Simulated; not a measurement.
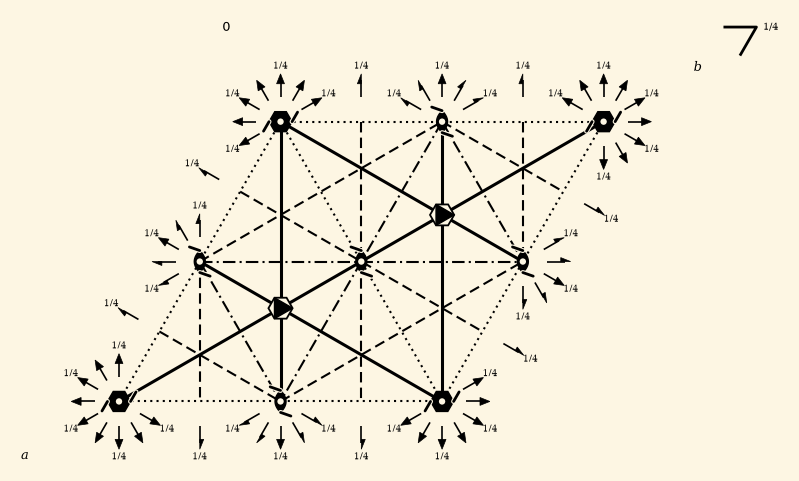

Symmetry elements of a space group, projected down c, computed from the operations of a computed or model structure of composition Na2MgPb.

Graphical symbols as in the International Tables (origin upper left, heights as fractions; handed screw axes are marked by their printed symbols).

Q: Identify the space group.

A: P6₃/mmc, No. 194; primitive hexagonal, point group 6/mmm, 24 general positions a cell.

Q: List the elements shown.

A: −6 axes along c at (1/3, 2/3), (2/3, 1/3); 6₃ axes along c at (0, 0); 2₁ axes along c at (0, 1/2), (1/2, 0), (1/2, 1/2); inversion centres at (0, 0), (0, 1/2), (1/2, 0), (1/2, 1/2); mirror planes holding c and [1 2 0] or [2 1 0] or [−1 1 0]; in-plane glide planes holding c and [1 2 0] or [2 1 0] or [−1 1 0]; c glide planes normal to a*, at x = 0; n glide planes normal to a*, at x = 1/2; c glide planes normal to b*, at y = 0; n glide planes normal to b*, at y = 1/2; c glide planes holding c and [1 1 0]; diagonal glide planes holding c and [1 1 0]; a mirror plane normal to c at height 1/4; 2 axes along [1 1 0] at height 0; 2 axes along [1 2 0] at height 1/4; 2 axes along [2 1 0] at height 1/4; 2 axes along [−1 1 0] at height 1/4; 2 axes along a at height 0; 2 axes along b at height 0; 2₁ axes along [1 1 0] at height 0; 2₁ axes along [1 2 0] at height 1/4; 2₁ axes along [2 1 0] at height 1/4; 2₁ axes along [−1 1 0] at height 1/4; 2₁ axes along a at height 0; 2₁ axes along b at height 0. Heights repeat every half period; positions are (a, b) fractions, modulo 1.

Q: Write the general positions (in any order).

A: x, y, z
−x, −y, −z
x−y, x, z+1/2
−x+y, −x, −z+1/2
−y, x−y, z
y, −x+y, −z
−x, −y, z+1/2
x, y, −z+1/2
−x+y, −x, z
x−y, x, −z
y, −x+y, z+1/2
−y, x−y, −z+1/2
−y, −x, −z+1/2
y, x, z+1/2
−x, −x+y, −z
x, x−y, z
−x+y, y, −z+1/2
x−y, −y, z+1/2
y, x, −z
−y, −x, z
x, x−y, −z+1/2
−x, −x+y, z+1/2
x−y, −y, −z
−x+y, y, z

Cost: the PBE single point behind this (8 atoms in its input) needed 27 s of wall time on one thread (processor not recorded). The program was a development build.
